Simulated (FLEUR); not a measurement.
# Energy of Ge along an even scaling of the cell

System: Ge (I4₁/amd, 2 atoms in the cell).
Method: Kohn-Sham DFT of a periodic cell, PBE, all-electron, no spin polarisation (FLEUR MaX-R8.1 (later development tree)).

The 7 runs differ only in the geometry, by an even scaling of the cell at fixed fractional positions. The structure derives from a Materials Project entry.

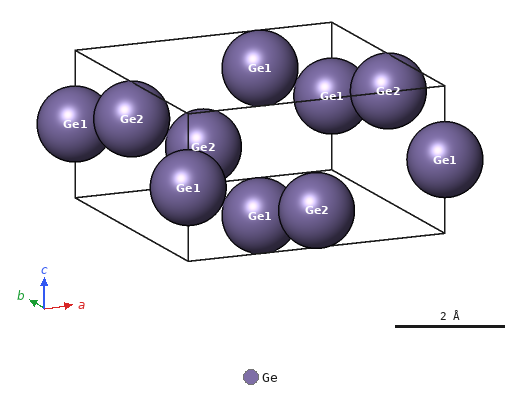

Figure 1. The structure of run 4 (spheres-only view of the cell 2 times as large as that of the calculation, set on its symmetry axes, seen slightly off an axis; atoms are numbered from 1 in the order of the input).

### Input of run 4
```
<?xml version="1.0" encoding="UTF-8" standalone="no"?>
<fleurInput fleurInputVersion="0.39">
   <comment>
      Ge                                                                                                  
   </comment>
   <calculationSetup>
      <cutoffs Kmax="4.34" Gmax="13.4" GmaxXC="13.4" numbands="0"/>
      <scfLoop itmax="60" minDistance="0.00001" maxIterBroyd="15" imix="Anderson" alpha="0.05" precondParam="0.0" spinf="2.0" sdNocoIR="T"/>
      <coreElectrons ctail="T" frcor="F" kcrel="0" coretail_lmax="0"/>
      <xcFunctional name="pbe" relativisticCorrections="F"/>
      <magnetism jspins="1"/>
      <soc l_soc="F" theta="0.0" phi="0.0" spav="F"/>
      <expertModes spex="0" secvar="F"/>
      <geometryOptimization l_f="T" forcealpha="1.0" forcemix="BFGS" epsdisp="0.0005" epsforce="0.0002"/>
      <ldaU l_linMix="F" mixParam="0.05" spinf="1.0"/>
   </calculationSetup>
   <cell>
      <bzIntegration valenceElectrons="44.0" mode="hist" fermiSmearingEnergy="0.00183747">
         <kPointListSelection listName="default-1"/>
         <!-- k-points included here -->
         <xi:include xmlns:xi="http://www.w3.org/2001/XInclude" href="kpts.xml"> </xi:include>
      </bzIntegration>
      <!-- symmetry operations included here -->
      <xi:include xmlns:xi="http://www.w3.org/2001/XInclude" href="sym.xml"> </xi:include>
      <bulkLattice scale="1.0">
         <bravaisMatrix>
            <row-1>   -4.8650804795084124     4.8650804795084124     2.6407271787013786</row-1>
            <row-2>    4.8650804795084124    -4.8650804795084124     2.6407271787013786</row-2>
            <row-3>    4.8650804795084124     4.8650804795084124    -2.6407271787013786</row-3>
         </bravaisMatrix>
      </bulkLattice>
   </cell>
   <atomSpecies>
      <species name="Germanium (Ge)" element="Ge" atomicNumber="32">
         <mtSphere radius="2.26" gridPoints="771" logIncrement="0.016"/>
         <atomicCutoffs lmax="9" lnonsphr="7"/>
         <electronConfig flipSpins="F">
            <coreConfig>(1s1/2) (2s1/2) (2p1/2) (2p3/2)</coreConfig>
            <valenceConfig>(3s1/2) (3p1/2) (3p3/2) (4s1/2) (3d3/2) (3d5/2) (4p1/2) (4p3/2)</valenceConfig>
            <stateOccupation state="(4p1/2)" spinUp="0.333333" spinDown="0.333333"/>
            <stateOccupation state="(4p3/2)" spinUp="0.666667" spinDown="0.666667"/>
         </electronConfig>
         <energyParameters s="4" p="4" d="3" f="4"/>
         <lo type="SCLO" l="0" n="3" eDeriv="0"/>
         <lo type="SCLO" l="1" n="3" eDeriv="0"/>
         <lo type="SCLO" l="1" n="3" eDeriv="1"/>
         <lo type="HELO" l="2" n="4" eDeriv="0"/>
         <lo type="HELO" l="2" n="4" eDeriv="1"/>
         <lo type="SCLO" l="3" n="4" eDeriv="2"/>
      </species>
   </atomSpecies>
   <atomGroups>
      <atomGroup species="Germanium (Ge)">
         <relPos label="                   1">-3.000/8.000 3.000/8.000 -1.000/4.000</relPos>
         <relPos label="                   2">3.000/8.000 -3.000/8.000 1.000/4.000</relPos>
         <force calculate="T" relaxXYZ="TTT"/>
      </atomGroup>
   </atomGroups>
   <output dos="F" band="F" slice="F">
      <checks vchk="F" cdinf="F"/>
      <bandDOS minEnergy="-.5*Htr" maxEnergy="0.5*Htr" sigma="0.015" storeEVData="T"/>
      <vacuumDOS vacdos="F" integ="F" star="F" nstars="0" locx1="0.0" locy1="0.0" locx2="0.0" locy2="0.0" nstm="0" tworkf="0.0"/>
      <unfoldingBand unfoldBand="F" supercellX="1" supercellY="1" supercellZ="1"/>
      <plotting iplot="0" polar="F">
         <plot TwoD="T" vec1="  1.0  0.0  0.0" vec2="  0.0  1.0  0.0" vec3="  0.0  0.0  1.0" zero="  0.0  0.0  0.0" file="plot"/>
      </plotting>
      <chargeDensitySlicing numkpt="0" minEigenval="0.0" maxEigenval="0.0" nnne="0" pallst="F"/>
      <specialOutput eonly="F"/>
      <moessbauerParams electricFieldGradient="T" isomerShift="T" coreHyperfine="T" valenceHyperfine="T"/>
      <magneticCircularDichroism mcd="F" energyLo="-10.0" energyUp="0.0"/>
   </output>
  <!-- We include the file relax.xml here to enable relaxations (see documentation) -->
  <xi:include xmlns:xi="http://www.w3.org/2001/XInclude" href="relax.xml"> <xi:fallback/> </xi:include>
</fleurInput>
```

Command:
```bash
inpgen -f crystal.txt -profile fastHighL; fleur_MPI
```

Run 5 has the same physical settings and fractional positions; its lattice vectors (Å) are:
```
  -2.591540    2.591540    1.406667
   2.591540   -2.591540    1.406667
   2.591540    2.591540   -1.406667
```

### Results, with one run withheld

| run | volume per atom (Å³) | free energy per atom, from the lowest run given (meV) |
| --- | --- | --- |
| 1 | 17.413 | 49.23 |
| 2 | 17.783 | 30.90 |
| 3 | 18.154 | 17.24 |
| 4 | 18.524 | 7.83 |
| 5 | 18.895 | ? |
| 6 | 19.265 | 0.00 |
| 7 | 19.636 | 0.92 |

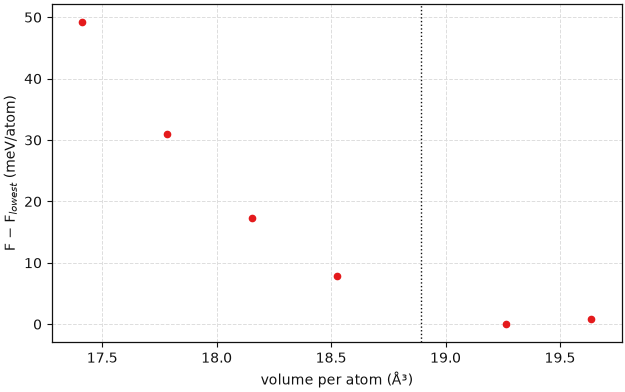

Figure 2. Free energy per atom of the runs given; the dotted line marks run 5.

Estimate the energy of run 5 from the others.

A cubic polynomial in V^(−2/3) (the Birch–Murnaghan form), fitted to the 6 runs given, misses them by at most 0.01 meV per atom. With x = V^(−2/3) − 0.14330 Å⁻², it reads F = 9.7378 + 4370.6 x + 4.9079e+05 x² + 6.2843e+05 x³ (meV per atom). At run 5 it gives 2.19 meV per atom, and the run itself gives 2.19. The fit has its minimum at 19.336 Å³ per atom, where V d²F/dV² gives 68.4 GPa. Cell shape and fractional positions are held, so this is the stiffness under even scaling; the relaxed bulk modulus wasn't computed.

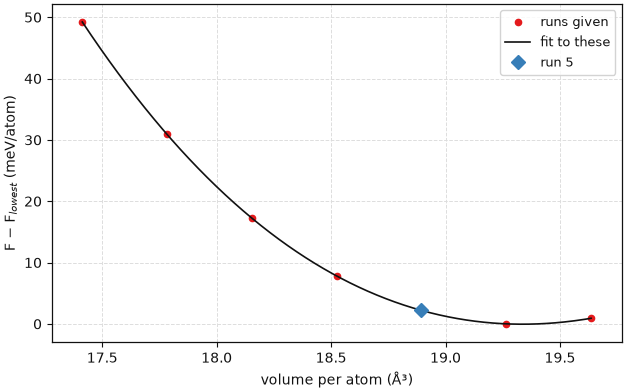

Figure 3. The fit and the withheld run.

### Output (run 5)
```
Welcome to FLEUR        (www.flapw.de)
      MaX-Release 8.1          (www.max-centre.eu)

 ========== k-point set info ==========
 Selected k-point list: default-1
 k-point list type: mesh
 11 x 11 x 11
 Number of k points: 126

 ------------Calculation Setup---------------------------
 Number of MPI-tasks      :            1
 Number of PE/node        :            1
 Number of OMP-threads    :            1
 Most efficient MPI parallelization for:
           1           2           3           6           7           9          14          18          21          42          63         126
 Additional eigenvalue parallelization possible
 Number of basis functions:          448
 Approximate size of matrices (H+S) per k-point:         0.003 GB
 --------------------------------------------------------

 Iteration:     1   Distance:       4.72475630 me/bohr^3

 Iteration:     2   Distance:       4.37383703 me/bohr^3

 Iteration:     3   Distance:       1.95963119 me/bohr^3

 Iteration:     4   Distance:       0.18247455 me/bohr^3

 Iteration:     5   Distance:       0.14776100 me/bohr^3

 Iteration:     6   Distance:       0.02140155 me/bohr^3

 Iteration:     7   Distance:       0.00693338 me/bohr^3

 Iteration:     8   Distance:       0.00254422 me/bohr^3

 Iteration:     9   Distance:       0.00022006 me/bohr^3

 Iteration:    10   Distance:       0.00019628 me/bohr^3

 Iteration:    11   Distance:       0.00001868 me/bohr^3

 Iteration:    12   Distance:       0.00001158 me/bohr^3

 Iteration:    13   Distance:       0.00000106 me/bohr^3

 ********************************************************************
 Run finished successfully
 Stop message:
   all done
 ********************************************************************
```

Wall times with 2 atoms in the input: PBE equation of state (6 runs), 74 to 86 s each; PBE single point, 2.6 min. They ran on one thread of Arm Neoverse V1. The times give a sense of scale, and aren't a controlled comparison. The hosts were shared with other jobs.
